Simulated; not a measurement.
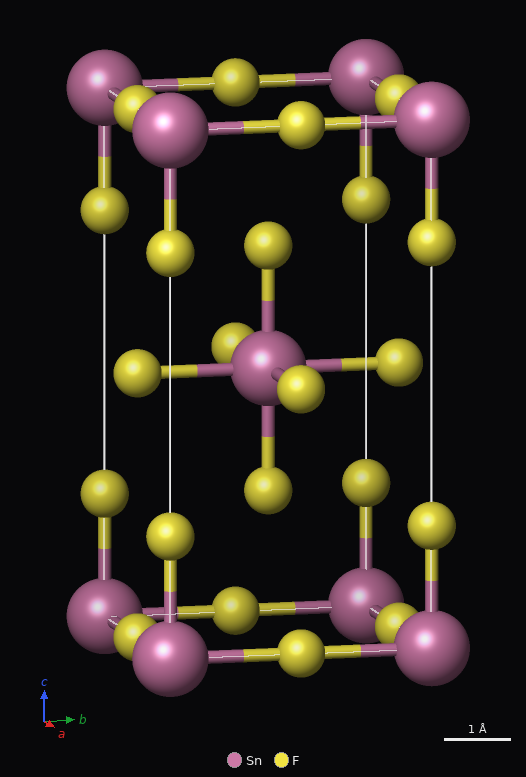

The figure gives a ball-and-stick picture of the atoms, viewed slightly off an axis. The conventional unit cell is drawn as a box. Cell: a = 4.11 Å, b = 4.11 Å, c = 8.16 Å, α = 90.00°, β = 90.00°, γ = 90.00°.

The cell started as a structure as deposited in the Crystallography Open Database. Earlier steps of the study, as a rule a relaxation of our own, may have changed the cell and positions, so they can lie some per cent off the listed ones. It went into a calculation with the program.

Characterise what is shown.

The structure is one of SnF$_{4}$. The symmetry is that of I4/mmm (No. 139), on a body-centred tetragonal lattice. With Z = 2, the cell contains 2 Sn, 8 F. Around each Sn lie six F in a distorted octahedral arrangement at about 1.9 to 2.1 Å. F takes two kinds of site: 4e with one Sn at about 1.9 Å; 4c with two Sn in a linear arrangement at about 2.1 Å. The bonds build SnF4 layers parallel to (001).

Setup: DFT PBEsol, scalar-relativistic, plane waves, PAW; a kinetic-energy cutoff of 420 eV, k-points about 0.27 Å⁻¹ apart, Gaussian smearing of 0.02 eV, no spin polarisation.

Classify it as metallic or gapped, with the value.

An insulator at this level, with a gap of 3.29 eV, indirect.

How charged are the atoms, by the Bader scheme?

Sn +2.72 e; F -0.72 to -0.65 e.

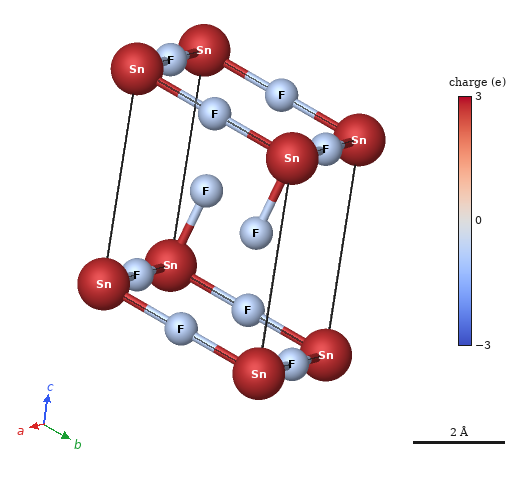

The atoms coloured by those charges. The run's cell of 5 atoms is drawn in a reduced setting, so axes and origin can differ from the first picture.

Does the calculation find this structure at rest?

Yes. All forces vanish to within 0.01 eV/Å. The pressure is 0.0 GPa, close to zero.

Time and hardware: the PBEsol single point behind this (5 atoms in its input) took 75 s on one thread of Arm Neoverse V1, with a peak memory of 0.46 GiB. Command: `dft run input.yaml --threads 1 --pin off --max-ram 2560MiB --backend cpu --events-out ev --progress --plain --runs-dir out`. The host was shared, so the time is rough. The program was a development build.
